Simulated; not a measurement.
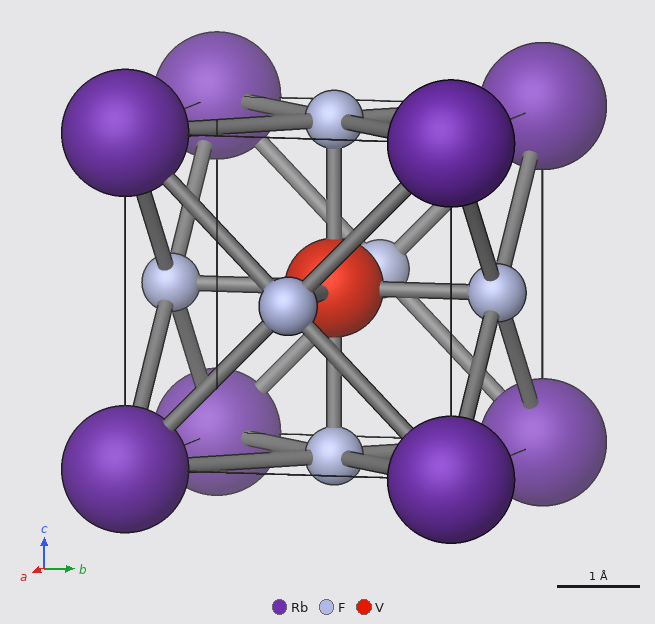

A ball-and-stick rendering, viewed slightly off an axis. The edges of the conventional unit cell are marked. Cell: a = 4.17 Å, b = 4.17 Å, c = 4.17 Å, α = 90.00°, β = 90.00°, γ = 90.00°.

The model is a structure as deposited in the Crystallography Open Database, scaled to 99.4 % of the listed volume; its atoms and cell weren't optimised. The program was used for an electronic-structure calculation on it.

What is this?

Formula: RbVF$_{3}$. Space group Pm-3m (No. 221), lattice primitive cubic. Its structure type: cubic perovskite. Atoms per cell: 5 (1 Rb, 1 V, 3 F). Rb is surrounded by twelve F in a cuboctahedral arrangement at about 3.0 Å. Around each F lie four Rb and two V in a distorted octahedral arrangement (about 3.0 Å to Rb, 2.1 Å to V). V is linked to six F in an octahedral arrangement at about 2.1 Å. The bonds build a three-dimensional framework.

Calculation details: unnamed code, DFT, PAW plane waves, r2SCAN+U; cutoff 500 eV, k-points about 0.25 Å⁻¹ apart, Fermi-Dirac smearing of 0.03 eV, U_eff = 1.19 eV on V d, collinear spins.

Which atoms carry magnetic moments in this run, and how do they order?

The state reached is antiferromagnetic. Sizes: V 2.3 μB; net moment 0.0 μB in the run's cell of 10 atoms.

Is the electronic structure metallic or gapped?

A semiconductor at this level, with a gap of 2.91 eV on the k-mesh.

How are the electrons shared out in a Bader analysis?

Rb +0.90 e; V +1.62 e; F -0.84 e.

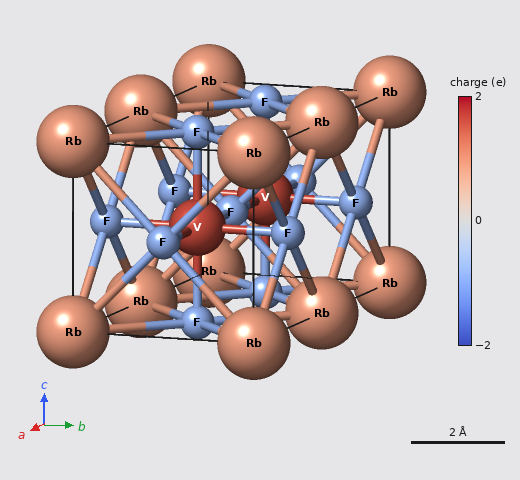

The atoms coloured by those charges. The run's cell of 10 atoms is drawn, so axes and origin can differ from the first picture.

Can this geometry be taken as optimised?

No. All forces vanish to within 0.01 eV/Å. The pressure is 0.8 GPa, so the cell would expand.

Time and hardware: the run behind this (10 atoms in its input) took 46 s (wall time) on 2 threads (processor not recorded). The program was a development build.
